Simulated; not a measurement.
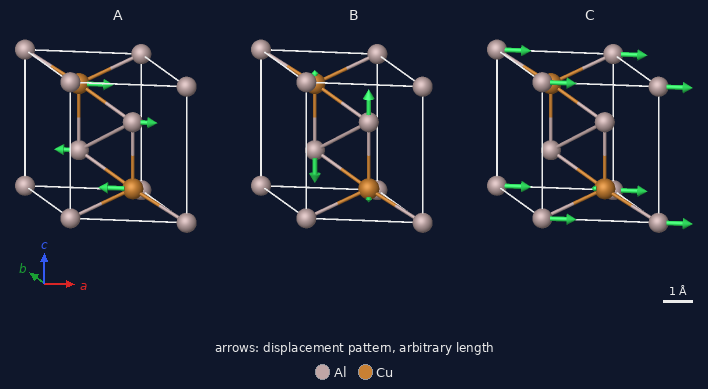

Modes of solid Al₃Cu₂ relaxed at 2 GPa, space group P-3m1 (No. 164), at the zone centre (one member of each degenerate set). Displacements are drawn as green arrows; their common scale and sign are arbitrary. A ball-and-stick model of the cell of the calculation, seen slightly off an axis.

The calculation used DFT PBE, scalar-relativistic, plane waves, PAW.

The frequencies depend somewhat on the k-mesh and the smearing.

Which are infrared-active and which Raman-active?

A is E_g, Raman-active by symmetry (123 cm⁻¹). B is A₁g, Raman-active by symmetry (351 cm⁻¹). C is E_u, infrared-active by symmetry (317 cm⁻¹). The crystal has a centre of inversion, so no mode is both. In a metal the free carriers screen the infrared response.

The PBE phonon run behind this took 5 min (wall time) on 2 threads of Arm Neoverse V1, with a peak memory of 2.3 GiB. The host was shared, and the program was a development build.
